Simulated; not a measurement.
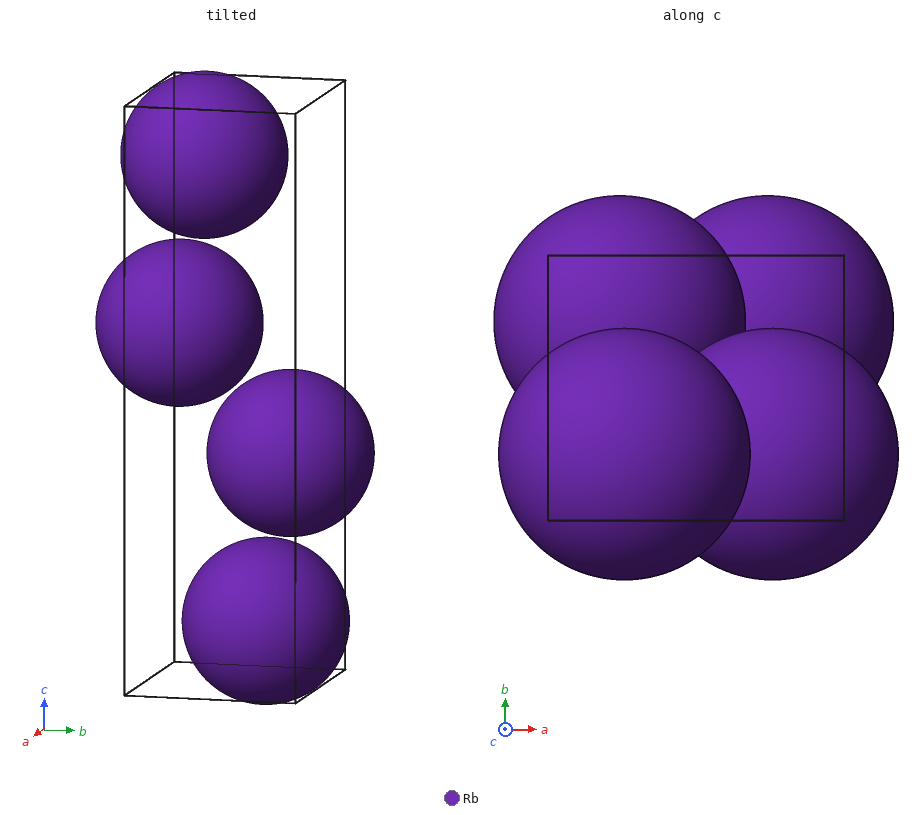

The crystal in a space-filling representation, seen slightly off an axis and along the c axis. The wireframe shows the conventional unit cell. Cell: a = 5.155 Å, b = 4.617 Å, c = 15.662 Å, α = 90.00°, β = 90.00°, γ = 90.00°.

Give a description of the structure.

The element is rubidium. The symmetry is that of Pnma (No. 62), on a primitive orthorhombic lattice. The cell holds four atoms.

The structure was taken from a structure as deposited in the Crystallography Open Database. The geometry comes from a coarse first relaxation with DFT PBE, scalar-relativistic, plane waves, PAW.

Time and hardware: the PBE cell relaxation behind this (4 atoms in its input) took 78 s on one thread (processor not recorded). The program was a development build.
